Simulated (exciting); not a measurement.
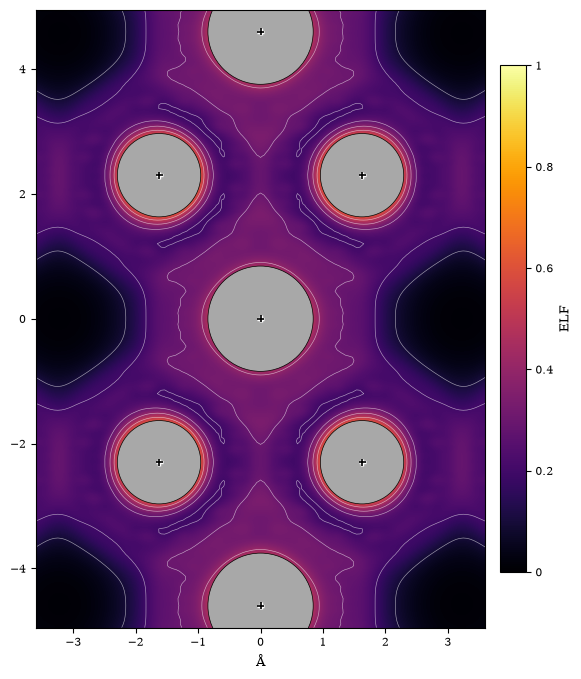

The ELF on a plane through atoms (crosses mark nuclei in the plane; grey discs cover the cores).

All numbers below come from exciting sodium, Kohn-Sham DFT of a periodic cell, PBEsol, all-electron LAPW+lo, shipped species files.

Candidates:
A. Cs, a = 7.90 Å, b = 7.90 Å, c = 7.90 Å, α = 90.00°, β = 90.00°, γ = 90.00°. Space group Fm-3m; a structure from a database of computed crystals, not necessarily the ambient phase.
B. SbAs, a = 4.03 Å, b = 4.03 Å, c = 10.84 Å, α = 90.00°, β = 90.00°, γ = 120.00°. Space group R-3m.
C. In2Au, a = 6.50 Å, b = 6.50 Å, c = 6.50 Å, α = 90.00°, β = 90.00°, γ = 90.00°. Space group Fm-3m.

Which system is this?

Answer. Candidate C: In2Au on the (011) plane of the conventional cell, which holds Au and In. In–Au (2.82 Å): the ELF is about 0.30 at the midpoint (no shared electron pair shows on this line).

Cost: 3 timed runs behind this (PBEsol single point) took 5.1 to 7.5 min of wall time each, on one thread of Arm Neoverse V2 or Intel Xeon Platinum 8259CL (Skylake/Cascade Lake). Launch command: `OMP_NUM_THREADS=1 exciting_smp`. The hosts were shared with other jobs.
